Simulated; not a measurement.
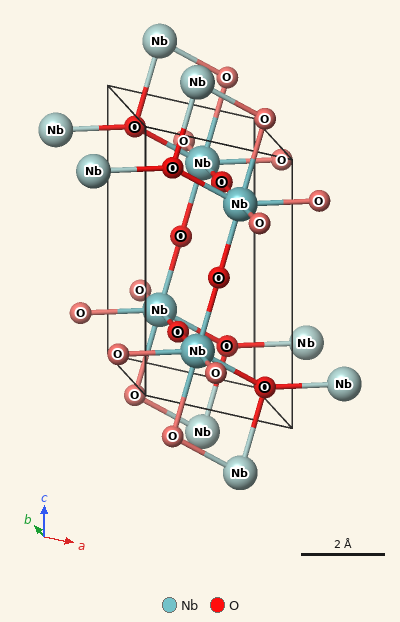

Fig. 1: The input geometry (ball-and-stick view of the cell of the calculation, seen slightly off an axis; neighbours outside the cell are drawn fainter). Near neighbours in the crystal (not all of them lie inside the picture): Nb has 6 O at 1.89 to 2.20 Å; O has 2 Nb at 1.89 to 1.92 Å; O has 3 Nb at 1.98 to 2.20 Å.

Nb$_{2}$O$_{5}$: geometry relaxation (part 1 of 2)

System: Nb$_{2}$O$_{5}$ (7 atoms in the cell).
Method: DFT PBE, scalar-relativistic, plane waves, PAW, no spin polarisation.

The structure was made by swapping elements on the sites of another compound; it need not be a known phase. It belongs to a series of runs on one base structure; here: Ta -> Nb on all its sites, cell and atoms relaxed.

## Output
```
Engine: dft, x86_64-unknown-linux-gnu
Pseudopotentials: kind: paw
Pseudopotential: Nb, paw, valence charge 13, recommended cutoff 420 eV (normal), Nb.paw
Pseudopotential: O, paw, valence charge 6, recommended cutoff 420 eV (normal), O.paw
Functional definition: PBE
  parameter kappa = 0.804
  parameter beta = 0.06672455060314922
  exchange = pbe_x(kappa = kappa, mu = beta*pi^2/3)
  correlation = pbe_c(beta = beta)
Crystal: 7 atoms, lattice volume = 95.380 Å³
Basis set: ecut = 420 eV, 1855 PW (Γ), exchange–correlation on 54×54×96 points (8 copies of the dense FFT grid, shifted against one another)
Bands: 35, of which v1, the nominal top of the filled ones, is band 28 counted from 1 (27 counted from 0)
Symmetry: 4 space group operations
Space group: P2/m (ITA 10), of the structure as read, at distance tolerance 4.6e-5 Å
k-points: 90 of 256
Non-local potential: Nb, projectors of the file, l = 0: 3, l = 1: 2, l = 2: 2, l = 3: 1
Non-local potential: O, projectors of the file, l = 0: 2, l = 1: 2, l = 2: 1
PAW form: soft (Blöchl's): semilocal exchange-correlation on the pseudo side does not see the compensation charge
PAW one-centre angular grid: Nb, 590 points (default); XC on 64 Gauss nodes
PAW one-centre angular grid: O, 110 points (default); XC on 64 Gauss nodes
Initial density: superposition of atomic densities (neutral atoms: chi_scale 0, normalization atom), corrected by the library's trained network
Initial wavefunctions: pseudopotential atomic-orbital guess
Functional: x = pbe(κ = 0.804, μ = 0.2195149727645171), c = pbe(β = 0.06672455060314922)
SCF iter   1: F=—  HF=-11947.810059 eV  |F-HF|=—  |Δ(HF+E_count)|=         —  Δρ=4.11e-3  dr2=1.21e-2  ethr=1.77e-3  ⟨swp⟩=6.3  Hψ=12880  notcnv=0
preconditioner: auto → Resta (q_TF=auto, 2.497 Å⁻¹)  ε∞=6.1  [insulator: Δε(μ)=1.590 eV  Ē_g=10.631 eV  σ=0.020 eV  W_gap=1.00  n_scr=26 (ndim 8)  ℏωp=24.0 eV  f_vac=0.161  D(μ)=0.00/eV (n_scr^D=0)  ε∞_Penn≈6.1]
SCF iter   2: F=—  HF=-11947.809805 eV  |F-HF|=—  |Δ(HF+E_count)|=   2.54e-4  Δρ=1.93e-3  dr2=1.75e-3  ethr=2.16e-5  ⟨swp⟩=2.0  Hψ=5846  notcnv=0  defer=106
SCF iter   3: F=—  HF=-11947.810031 eV  |F-HF|=—  |Δ(HF+E_count)|=   2.25e-4  Δρ=9.62e-4  dr2=4.53e-4  ethr=3.12e-6  ⟨swp⟩=2.0  Hψ=4391  notcnv=0  defer=106
SCF iter   4: F=—  HF=-11947.810312 eV  |F-HF|=—  |Δ(HF+E_count)|=   2.81e-4  Δρ=3.51e-4  dr2=9.52e-5  ethr=8.08e-7  ⟨swp⟩=2.6  Hψ=4807  notcnv=0  defer=106
SCF iter   5: F=—  HF=-11947.809624 eV  |F-HF|=—  |Δ(HF+E_count)|=   6.87e-4  Δρ=1.28e-4  dr2=1.31e-5  ethr=1.70e-7  ⟨swp⟩=2.1  Hψ=4579  notcnv=0  defer=106
SCF iter   6: F=—  HF=-11947.809630 eV  |F-HF|=—  |Δ(HF+E_count)|=   5.53e-6  Δρ=3.12e-5  dr2=1.23e-6  ethr=2.35e-8  ⟨swp⟩=2.0  Hψ=4336  notcnv=0  defer=106
SCF iter   7: F=—  HF=-11947.809631 eV  |F-HF|=—  |Δ(HF+E_count)|=   1.24e-6  Δρ=2.35e-5  dr2=5.25e-7  ethr=2.20e-9  ⟨swp⟩=2.0  Hψ=4826  notcnv=0  defer=106
SCF iter   8: F=-11947.809631 eV  HF=-11947.809631 eV  |F-HF|=4.80e-8  |Δ(HF+E_count)|=   5.29e-8  Δρ=7.29e-6  dr2=6.68e-8  ethr=1.79e-10  ⟨swp⟩=11.3  Hψ=22490  notcnv=0
SCF 1 converged in 8 iterations: F = -11947.809631 eV  dr2 = 6.68e-8
  greatest PAW one-centre occupation: 0.999 electrons in one spin orbital (limit 2), on the Nb atom at site 1 (counted from 0), in its partial waves of l = 0
relax step   1: F+E_penalty+E_count = -11947.80963116 eV  Δ(F+E_penalty+E_count) = +0.000e0 eV  max|allowed force component| = 1.157e-1 eV/Å  Δτ_max = 0.0000 Å  P = +7.093 GPa  Ω = 95.380 Å³  (8 SCF iters, dr2 threshold 1.00e-7 eV, accepted)
Crystal: 7 atoms, lattice volume = 98.579 Å³
Basis set: ecut = 420 eV, 1947 PW (Γ), exchange–correlation on 54×54×96 points (8 copies of the dense FFT grid, shifted against one another)
Initial density: handed on by an earlier stage of this run
Initial wavefunctions: those handed on with the density
iter 1 solved again at ethr=6.79e-5 eV; its pass at ethr=3.10e-3 eV (dr2=3.80e-2 eV) is discarded
SCF iter   1: F=—  HF=-11947.874920 eV  |F-HF|=—  |Δ(HF+E_count)|=         —  Δρ=6.93e-3  dr2=3.89e-2  ethr=6.79e-5  ⟨swp⟩=2.5  Hψ=16544  notcnv=0
preconditioner: auto → Resta (q_TF=auto, 2.483 Å⁻¹)  ε∞=6.2  [insulator: Δε(μ)=1.495 eV  Ē_g=10.347 eV  σ=0.020 eV  W_gap=1.00  n_scr=26 (ndim 8)  ℏωp=23.7 eV  f_vac=0.170  D(μ)=0.00/eV (n_scr^D=0)  ε∞_Penn≈6.2]
SCF iter   2: F=—  HF=-11947.866352 eV  |F-HF|=—  |Δ(HF+E_count)|=   8.57e-3  Δρ=2.66e-3  dr2=7.78e-3  ethr=6.79e-5  ⟨swp⟩=2.0  Hψ=5538  notcnv=0
SCF iter   3: F=—  HF=-11947.865054 eV  |F-HF|=—  |Δ(HF+E_count)|=   1.30e-3  Δρ=1.25e-3  dr2=1.96e-3  ethr=1.39e-5  ⟨swp⟩=2.0  Hψ=5130  notcnv=0
SCF iter   4: F=—  HF=-11947.864742 eV  |F-HF|=—  |Δ(HF+E_count)|=   3.11e-4  Δρ=6.15e-4  dr2=5.42e-4  ethr=3.50e-6  ⟨swp⟩=2.7  Hψ=4790  notcnv=0
SCF iter   5: F=—  HF=-11947.863937 eV  |F-HF|=—  |Δ(HF+E_count)|=   8.06e-4  Δρ=2.88e-4  dr2=1.13e-4  ethr=9.68e-7  ⟨swp⟩=2.0  Hψ=4797  notcnv=0
SCF iter   6: F=—  HF=-11947.863932 eV  |F-HF|=—  |Δ(HF+E_count)|=   4.63e-6  Δρ=6.95e-5  dr2=9.14e-6  ethr=2.01e-7  ⟨swp⟩=2.0  Hψ=4618  notcnv=0
SCF iter   7: F=—  HF=-11947.863937 eV  |F-HF|=—  |Δ(HF+E_count)|=   5.26e-6  Δρ=5.33e-5  dr2=2.91e-6  ethr=1.63e-8  ⟨swp⟩=2.0  Hψ=4728  notcnv=0
SCF iter   8: F=-11947.863937 eV  HF=-11947.863937 eV  |F-HF|=2.33e-7  |Δ(HF+E_count)|=   1.06e-7  Δρ=1.45e-5  dr2=2.17e-7  ethr=1.25e-9  ⟨swp⟩=7.3  Hψ=21897  notcnv=0
SCF 2 converged in 8 iterations: F = -11947.863937 eV  dr2 = 2.17e-7
relax step   2: F+E_penalty+E_count = -11947.86393727 eV  Δ(F+E_penalty+E_count) = -5.431e-2 eV  max|allowed force component| = 4.611e-2 eV/Å  Δτ_max = 0.0053 Å  P = -0.401 GPa  Ω = 98.579 Å³  energy of the carried Pulay correction = -1.211e-2 eV  (8 SCF iters, dr2 threshold 7.00e-7 eV, accepted)
Crystal: 7 atoms, lattice volume = 98.416 Å³
Basis set: ecut = 420 eV, 1945 PW (Γ), exchange–correlation on 54×54×96 points (8 copies of the dense FFT grid, shifted against one another)
iter 1 solved again at ethr=2.47e-7 eV; its pass at ethr=3.10e-3 eV (dr2=1.38e-4 eV) is discarded
SCF iter   1: F=—  HF=-11947.865807 eV  |F-HF|=—  |Δ(HF+E_count)|=         —  Δρ=3.93e-4  dr2=1.19e-4  ethr=2.47e-7  ⟨swp⟩=2.0  Hψ=15979  notcnv=0
preconditioner: auto → Resta (q_TF=auto, 2.484 Å⁻¹)  ε∞=6.2  [insulator: Δε(μ)=1.557 eV  Ē_g=10.386 eV  σ=0.020 eV  W_gap=1.00  n_scr=26 (ndim 8)  ℏωp=23.7 eV  f_vac=0.165  D(μ)=0.00/eV (n_scr^D=0)  ε∞_Penn≈6.2]
SCF iter   2: F=—  HF=-11947.865056 eV  |F-HF|=—  |Δ(HF+E_count)|=   7.51e-4  Δρ=1.78e-4  dr2=2.93e-5  ethr=2.12e-7  ⟨swp⟩=2.0  Hψ=4787  notcnv=0
SCF iter   3: F=—  HF=-11947.865052 eV  |F-HF|=—  |Δ(HF+E_count)|=   4.38e-6  Δρ=9.18e-5  dr2=7.63e-6  ethr=5.23e-8  ⟨swp⟩=2.2  Hψ=4071  notcnv=0
SCF iter   4: F=-11947.865051 eV  HF=-11947.865051 eV  |F-HF|=7.60e-9  |Δ(HF+E_count)|=   1.02e-6  Δρ=2.24e-5  dr2=5.54e-7  ethr=1.25e-9  ⟨swp⟩=7.2  Hψ=22817  notcnv=0
SCF 3 converged in 4 iterations: F = -11947.865051 eV  dr2 = 5.54e-7
relax step   3: F+E_penalty+E_count = -11947.86505083 eV  Δ(F+E_penalty+E_count) = -1.114e-3 eV  max|allowed force component| = 2.611e-2 eV/Å  Δτ_max = 0.0021 Å  P = -0.048 GPa  Ω = 98.416 Å³  energy of the carried Pulay correction = -1.151e-2 eV  (4 SCF iters, dr2 threshold 7.00e-7 eV, accepted)
Crystal: 7 atoms, lattice volume = 98.356 Å³
Basis set: ecut = 420 eV, 1943 PW (Γ), exchange–correlation on 54×54×96 points (8 copies of the dense FFT grid, shifted against one another)
iter 1 solved again at ethr=1.15e-7 eV; its pass at ethr=3.10e-3 eV (dr2=6.41e-5 eV) is discarded
SCF iter   1: F=—  HF=-11947.866214 eV  |F-HF|=—  |Δ(HF+E_count)|=         —  Δρ=3.30e-4  dr2=7.40e-5  ethr=1.15e-7  ⟨swp⟩=2.0  Hψ=15978  notcnv=0
preconditioner: auto → Resta (q_TF=auto, 2.484 Å⁻¹)  ε∞=6.2  [insulator: Δε(μ)=1.556 eV  Ē_g=10.390 eV  σ=0.020 eV  W_gap=1.00  n_scr=26 (ndim 8)  ℏωp=23.7 eV  f_vac=0.164  D(μ)=0.00/eV (n_scr^D=0)  ε∞_Penn≈6.2]
SCF iter   2: F=—  HF=-11947.865486 eV  |F-HF|=—  |Δ(HF+E_count)|=   7.28e-4  Δρ=1.78e-4  dr2=2.30e-5  ethr=1.15e-7  ⟨swp⟩=2.4  Hψ=5375  notcnv=0
SCF iter   3: F=—  HF=-11947.865484 eV  |F-HF|=—  |Δ(HF+E_count)|=   1.96e-6  Δρ=1.21e-4  dr2=1.35e-5  ethr=4.11e-8  ⟨swp⟩=2.0  Hψ=4699  notcnv=0
SCF iter   4: F=—  HF=-11947.865481 eV  |F-HF|=—  |Δ(HF+E_count)|=   2.42e-6  Δρ=1.93e-5  dr2=4.95e-7  ethr=2.41e-8  ⟨swp⟩=2.0  Hψ=4706  notcnv=0
SCF iter   5: F=—  HF=-11947.865481 eV  |F-HF|=—  |Δ(HF+E_count)|=   8.28e-8  Δρ=9.45e-6  dr2=9.48e-8  ethr=8.84e-10  ⟨swp⟩=2.0  Hψ=4501  notcnv=0
SCF iter   6: F=-11947.865481 eV  HF=-11947.865481 eV  |F-HF|=1.53e-8  |Δ(HF+E_count)|=   1.03e-8  Δρ=5.98e-6  dr2=4.06e-8  ethr=1.43e-10  ⟨swp⟩=8.2  Hψ=19085  notcnv=0
SCF 4 converged in 6 iterations: F = -11947.865481 eV  dr2 = 4.06e-8
relax step   4: F+E_penalty+E_count = -11947.86548137 eV  Δ(F+E_penalty+E_count) = -4.305e-4 eV  max|allowed force component| = 1.959e-2 eV/Å  Δτ_max = 0.0031 Å  P = +0.077 GPa  Ω = 98.356 Å³  energy of the carried Pulay correction = -1.128e-2 eV  (6 SCF iters, dr2 threshold 7.99e-8 eV, accepted)
Crystal: 7 atoms, lattice volume = 98.381 Å³
iter 1 solved again at ethr=1.02e-7 eV; its pass at ethr=3.10e-3 eV (dr2=5.73e-5 eV) is discarded
SCF iter   1: F=—  HF=-11947.866139 eV  |F-HF|=—  |Δ(HF+E_count)|=         —  Δρ=3.63e-4  dr2=6.12e-5  ethr=1.02e-7  ⟨swp⟩=2.0  Hψ=15997  notcnv=0
preconditioner: auto → Resta (q_TF=auto, 2.484 Å⁻¹)  ε∞=6.2  [insulator: Δε(μ)=1.552 eV  Ē_g=10.388 eV  σ=0.020 eV  W_gap=1.00  n_scr=26 (ndim 8)  ℏωp=23.7 eV  f_vac=0.165  D(μ)=0.00/eV (n_scr^D=0)  ε∞_Penn≈6.2]
SCF iter   2: F=—  HF=-11947.865431 eV  |F-HF|=—  |Δ(HF+E_count)|=   7.08e-4  Δρ=1.84e-4  dr2=1.85e-5  ethr=1.02e-7  ⟨swp⟩=2.6  Hψ=5783  notcnv=0
SCF iter   3: F=—  HF=-11947.865426 eV  |F-HF|=—  |Δ(HF+E_count)|=   4.37e-6  Δρ=9.16e-5  dr2=5.90e-6  ethr=3.30e-8  ⟨swp⟩=2.1  Hψ=4400  notcnv=0
SCF iter   4: F=—  HF=-11947.865425 eV  |F-HF|=—  |Δ(HF+E_count)|=   9.76e-7  Δρ=1.71e-5  dr2=5.18e-7  ethr=1.05e-8  ⟨swp⟩=2.0  Hψ=4750  notcnv=0
SCF iter   5: F=—  HF=-11947.865425 eV  |F-HF|=—  |Δ(HF+E_count)|=   8.82e-9  Δρ=9.86e-6  dr2=1.09e-7  ethr=9.26e-10  ⟨swp⟩=2.0  Hψ=4437  notcnv=0
SCF iter   6: F=-11947.865425 eV  HF=-11947.865425 eV  |F-HF|=1.54e-9  |Δ(HF+E_count)|=   5.51e-9  Δρ=4.19e-6  dr2=2.20e-8  ethr=5.61e-11  ⟨swp⟩=8.0  Hψ=19036  notcnv=0
SCF 5 converged in 6 iterations: F = -11947.865425 eV  dr2 = 2.20e-8
relax step   5: F+E_penalty+E_count = -11947.86542536 eV  Δ(F+E_penalty+E_count) = +5.601e-5 eV  max|allowed force component| = 2.866e-2 eV/Å  Δτ_max = 0.0033 Å  P = +0.015 GPa  Ω = 98.381 Å³  energy of the carried Pulay correction = -1.138e-2 eV  (6 SCF iters, dr2 threshold 3.14e-8 eV, accepted)
Crystal: 7 atoms, lattice volume = 98.385 Å³
iter 1 solved again at ethr=2.78e-8 eV; its pass at ethr=3.10e-3 eV (dr2=1.56e-5 eV) is discarded
SCF iter   1: F=—  HF=-11947.866141 eV  |F-HF|=—  |Δ(HF+E_count)|=         —  Δρ=1.66e-4  dr2=1.42e-5  ethr=2.78e-8  ⟨swp⟩=2.1  Hψ=16013  notcnv=0
preconditioner: auto → Resta (q_TF=auto, 2.484 Å⁻¹)  ε∞=6.2  [insulator: Δε(μ)=1.553 eV  Ē_g=10.388 eV  σ=0.020 eV  W_gap=1.00  n_scr=26 (ndim 8)  ℏωp=23.7 eV  f_vac=0.164  D(μ)=0.00/eV (n_scr^D=0)  ε∞_Penn≈6.2]
SCF iter   2: F=—  HF=-11947.865440 eV  |F-HF|=—  |Δ(HF+E_count)|=   7.01e-4  Δρ=7.80e-5  dr2=4.15e-6  ethr=2.53e-8  ⟨swp⟩=2.0  Hψ=5460  notcnv=0
SCF iter   3: F=—  HF=-11947.865439 eV  |F-HF|=—  |Δ(HF+E_count)|=   4.53e-7  Δρ=4.16e-5  dr2=1.16e-6  ethr=7.41e-9  ⟨swp⟩=2.0  Hψ=4306  notcnv=0
SCF iter   4: F=—  HF=-11947.865439 eV  |F-HF|=—  |Δ(HF+E_count)|=   1.47e-7  Δρ=7.38e-6  dr2=7.82e-8  ethr=2.07e-9  ⟨swp⟩=2.1  Hψ=4540  notcnv=0
SCF iter   5: F=-11947.865439 eV  HF=-11947.865439 eV  |F-HF|=1.17e-8  |Δ(HF+E_count)|=   3.64e-9  Δρ=5.26e-6  dr2=2.89e-8  ethr=9.17e-11  ⟨swp⟩=8.0  Hψ=19175  notcnv=0
SCF 6 converged in 5 iterations: F = -11947.865439 eV  dr2 = 2.89e-8
relax step   6: F+E_penalty+E_count = -11947.86543890 eV  Δ(F+E_penalty+E_count) = -1.354e-5 eV  max|allowed force component| = 8.647e-3 eV/Å  Δτ_max = 0.0012 Å  P = +0.010 GPa  Ω = 98.385 Å³  energy of the carried Pulay correction = -1.139e-2 eV  (5 SCF iters, dr2 threshold 5.13e-8 eV, accepted)
Initial wavefunctions: pseudopotential atomic-orbital guess (no wavefunctions were taken with the density)
iter 1 solved again at ethr=8.51e-8 eV; its pass at ethr=3.10e-3 eV (dr2=4.77e-5 eV) is discarded
SCF iter   1: F=—  HF=-11947.879166 eV  |F-HF|=—  |Δ(HF+E_count)|=         —  Δρ=3.27e-4  dr2=1.48e-5  ethr=8.51e-8  ⟨swp⟩=3.7  Hψ=22196  notcnv=0
preconditioner: auto → Resta (q_TF=auto, 2.484 Å⁻¹)  ε∞=6.2  [insulator: Δε(μ)=1.554 eV  Ē_g=10.388 eV  σ=0.020 eV  W_gap=1.00  n_scr=26 (ndim 8)  ℏωp=23.7 eV  f_vac=0.165  D(μ)=0.00/eV (n_scr^D=0)  ε∞_Penn≈6.2]
SCF iter   2: F=—  HF=-11947.878925 eV  |F-HF|=—  |Δ(HF+E_count)|=   2.41e-4  Δρ=1.62e-4  dr2=6.25e-6  ethr=2.64e-8  ⟨swp⟩=2.0  Hψ=5220  notcnv=0
SCF iter   3: F=—  HF=-11947.879064 eV  |F-HF|=—  |Δ(HF+E_count)|=   1.39e-4  Δρ=7.92e-5  dr2=7.78e-7  ethr=1.12e-8  ⟨swp⟩=2.0  Hψ=4214  notcnv=0
SCF iter   4: F=—  HF=-11947.879103 eV  |F-HF|=—  |Δ(HF+E_count)|=   3.85e-5  Δρ=8.34e-6  dr2=4.83e-8  ethr=1.39e-9  ⟨swp⟩=2.0  Hψ=4829  notcnv=0
SCF iter   5: F=—  HF=-11947.879103 eV  |F-HF|=—  |Δ(HF+E_count)|=   1.38e-8  Δρ=3.78e-6  dr2=1.18e-8  ethr=8.62e-11  ⟨swp⟩=2.0  Hψ=4903  notcnv=0
SCF iter   6: F=—  HF=-11947.879103 eV  |F-HF|=—  |Δ(HF+E_count)|=  3.75e-10  Δρ=1.18e-6  dr2=1.27e-9  ethr=2.10e-11  ⟨swp⟩=2.3  Hψ=4655  notcnv=0
SCF iter   7: F=-11947.879103 eV  HF=-11947.879103 eV  |F-HF|=3.27e-11  |Δ(HF+E_count)|=  2.55e-10  Δρ=3.87e-7  dr2=1.89e-10  ethr=1.00e-12  ⟨swp⟩=7.0  Hψ=15803  notcnv=0
SCF 7 converged in 7 iterations: F = -11947.879103 eV  dr2 = 1.89e-10
relax step   7: F+E_penalty+E_count = -11947.87910292 eV  Δ(F+E_penalty+E_count) = -1.366e-2 eV  max|allowed force component| = 8.593e-3 eV/Å  Δτ_max = 0.0000 Å  P = +0.256 GPa  Ω = 98.385 Å³  stress off target by 2.77e-1 GPa  SCF on the basis re-selected at this cell (its energy is not comparable with the rows above)  (7 SCF iters)
basis re-selected at this cell: Δ(F+E_penalty+E_count) = -1.366e-2 eV, ΔP = +0.245 GPa vs the last step (what re-selecting the basis moved, of the pressure what is left beyond the Pulay correction that the steps carried, after the strain that the cell walked since its last selection, with what the two solves' SCF thresholds leave and, on support functions, any second-order correction that the steps lacked; it is no measure of the basis error at this ecutwfc). This SCF's stress stands 2.77e-1 GPa from its target on what of the cell is left free (relax.cell.stress_tol is 1.00e-1 GPa) and its largest allowed force component is 8.59e-3 eV/Å (relax.f_tol is 1.00e-2 eV/Å): not within both, so this SCF does not close the relaxation
Crystal: 7 atoms, lattice volume = 98.504 Å³
iter 1 solved again at ethr=1.10e-7 eV; its pass at ethr=3.10e-3 eV (dr2=6.16e-5 eV) is discarded
SCF iter   1: F=—  HF=-11947.879483 eV  |F-HF|=—  |Δ(HF+E_count)|=         —  Δρ=2.49e-4  dr2=4.76e-5  ethr=1.10e-7  ⟨swp⟩=2.0  Hψ=15985  notcnv=0
preconditioner: auto → Resta (q_TF=auto, 2.483 Å⁻¹)  ε∞=6.2  [insulator: Δε(μ)=1.550 eV  Ē_g=10.378 eV  σ=0.020 eV  W_gap=1.00  n_scr=26 (ndim 8)  ℏωp=23.7 eV  f_vac=0.165  D(μ)=0.00/eV (n_scr^D=0)  ε∞_Penn≈6.2]
SCF iter   2: F=—  HF=-11947.878765 eV  |F-HF|=—  |Δ(HF+E_count)|=   7.18e-4  Δρ=1.01e-4  dr2=9.19e-6  ethr=8.50e-8  ⟨swp⟩=2.0  Hψ=4950  notcnv=0
SCF iter   3: F=—  HF=-11947.878764 eV  |F-HF|=—  |Δ(HF+E_count)|=   1.25e-6  Δρ=5.18e-5  dr2=2.61e-6  ethr=1.64e-8  ⟨swp⟩=2.1  Hψ=3769  notcnv=0
SCF iter   4: F=—  HF=-11947.878764 eV  |F-HF|=—  |Δ(HF+E_count)|=   3.36e-7  Δρ=1.50e-5  dr2=2.87e-7  ethr=4.67e-9  ⟨swp⟩=2.0  Hψ=4706  notcnv=0
SCF iter   5: F=-11947.878764 eV  HF=-11947.878764 eV  |F-HF|=6.61e-8  |Δ(HF+E_count)|=   4.34e-8  Δρ=1.20e-5  dr2=1.50e-7  ethr=3.43e-10  ⟨swp⟩=8.6  Hψ=19422  notcnv=0
SCF 8 converged in 5 iterations: F = -11947.878764 eV  dr2 = 1.50e-7
relax step   8: F+E_penalty+E_count = -11947.87876373 eV  Δ(F+E_penalty+E_count) = +3.392e-4 eV  max|allowed force component| = 7.217e-4 eV/Å  Δτ_max = 0.0009 Å  P = +0.008 GPa  Ω = 98.504 Å³  energy of the carried Pulay correction = -4.497e-4 eV  (5 SCF iters, dr2 threshold 1.92e-7 eV, accepted)
iter 1 solved again at ethr=3.50e-8 eV; its pass at ethr=3.10e-3 eV (dr2=1.96e-5 eV) is discarded
SCF iter   1: F=—  HF=-11947.879851 eV  |F-HF|=—  |Δ(HF+E_count)|=         —  Δρ=4.71e-5  dr2=2.69e-7  ethr=3.50e-8  ⟨swp⟩=4.0  Hψ=23022  notcnv=0
preconditioner: auto → Resta (q_TF=auto, 2.483 Å⁻¹)  ε∞=6.2  [insulator: Δε(μ)=1.552 eV  Ē_g=10.379 eV  σ=0.020 eV  W_gap=1.00  n_scr=26 (ndim 8)  ℏωp=23.7 eV  f_vac=0.165  D(μ)=0.00/eV (n_scr^D=0)  ε∞_Penn≈6.2]
SCF iter   2: F=—  HF=-11947.879193 eV  |F-HF|=—  |Δ(HF+E_count)|=   6.59e-4  Δρ=2.40e-5  dr2=1.42e-7  ethr=4.81e-10  ⟨swp⟩=3.1  Hψ=6833  notcnv=0
SCF iter   3: F=—  HF=-11947.879203 eV  |F-HF|=—  |Δ(HF+E_count)|=   1.02e-5  Δρ=1.48e-5  dr2=3.26e-8  ethr=2.54e-10  ⟨swp⟩=2.1  Hψ=4198  notcnv=0
SCF iter   4: F=—  HF=-11947.879210 eV  |F-HF|=—  |Δ(HF+E_count)|=   7.20e-6  Δρ=3.04e-6  dr2=9.97e-9  ethr=5.83e-11  ⟨swp⟩=2.1  Hψ=4133  notcnv=0
SCF iter   5: F=—  HF=-11947.879210 eV  |F-HF|=—  |Δ(HF+E_count)|=   3.23e-8  Δρ=2.92e-6  dr2=3.82e-9  ethr=1.78e-11  ⟨swp⟩=2.0  Hψ=4709  notcnv=0
SCF iter   6: F=—  HF=-11947.879210 eV  |F-HF|=—  |Δ(HF+E_count)|=   1.38e-7  Δρ=1.18e-6  dr2=9.83e-10  ethr=6.82e-12  ⟨swp⟩=2.0  Hψ=4555  notcnv=0
SCF iter   7: F=-11947.879210 eV  HF=-11947.879210 eV  |F-HF|=1.33e-10  |Δ(HF+E_count)|=   1.24e-8  Δρ=2.79e-7  dr2=2.38e-11  ethr=1.00e-12  ⟨swp⟩=5.0  Hψ=16795  notcnv=0
SCF 9 converged in 7 iterations: F = -11947.879210 eV  dr2 = 2.38e-11
relax step   9: F+E_penalty+E_count = -11947.87921010 eV  Δ(F+E_penalty+E_count) = -4.464e-4 eV  max|allowed force component| = 7.261e-4 eV/Å  Δτ_max = 0.0000 Å  P = +0.012 GPa  Ω = 98.504 Å³  stress off target by 1.75e-2 GPa  SCF on the basis re-selected at this cell (its energy is not comparable with the rows above)  (7 SCF iters)
```

The PBE cell relaxation behind this (7 atoms in its input) needed 2.8 min on 2 threads of Intel Xeon at 2.5 GHz (Skylake/Cascade Lake), with a peak memory of 0.57 GiB. Launch command: `dft run input.yaml --threads 2 --pin off --max-ram 5120MiB --backend cpu --events-out ev --progress --plain --runs-dir out`. The host was shared, so the time is rough. The program was a development build.
